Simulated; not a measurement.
Here is a crystal structure:

```cif
data_structure
_symmetry_space_group_name_H-M 'P 1'
_symmetry_Int_Tables_number 1
_cell_length_a 2.4378
_cell_length_b 2.4378
_cell_length_c 6.0094
_cell_angle_alpha 90.000
_cell_angle_beta 90.000
_cell_angle_gamma 120.000
_cell_volume 30.93
loop_
_atom_site_label
_atom_site_type_symbol
_atom_site_fract_x
_atom_site_fract_y
_atom_site_fract_z
_atom_site_occupancy
C1 C 0.00000 0.00000 0.25000 1
C2 C 0.00000 0.00000 0.75000 1
C3 C 0.33333 0.66667 0.25000 1
C4 C 0.66667 0.33333 0.75000 1
```

Q: Interpret the file: composition, symmetry and coordination.

A: The element is carbon. The space group is P6_3/mmc (No. 194); the lattice is primitive hexagonal. Among the common structure types it is graphite type. The cell holds four atoms. C is coordinated by three C in a trigonal planar arrangement at 1.41 Å. The contacts within bonding distance build C layers parallel to (001).

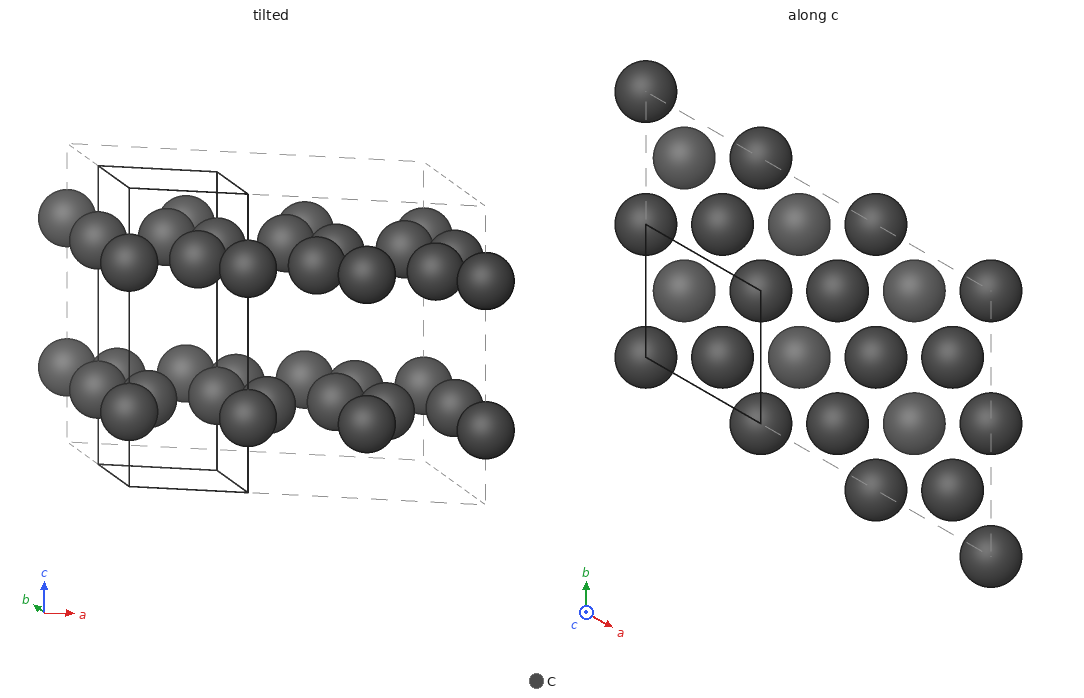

The crystal in a spheres-only representation, seen slightly off an axis and along the c axis. A 3×2×1 array of cells is drawn; the conventional unit cell has the solid edges.

The initial geometry was a structure listed in the Materials Project. It was relaxed with the program, DFT r2SCAN, scalar-relativistic, plane waves, PAW under a constraint or pressure on the cell, so some stress remains.

At this level of theory the cell isn't at rest (compressed, at 10 GPa), so its distances can differ from those at equilibrium, the more so the softer the solid.

The run behind this (4 atoms in its input) took 92 s of wall time on one thread of Arm Neoverse V1, with a peak memory of 0.47 GiB. Command: `dft run input.yaml --threads 1 --pin off --max-ram 2560MiB --backend cpu --events-out ev --progress --plain --runs-dir out`. The host was shared, so the time is rough. The program was a development build.
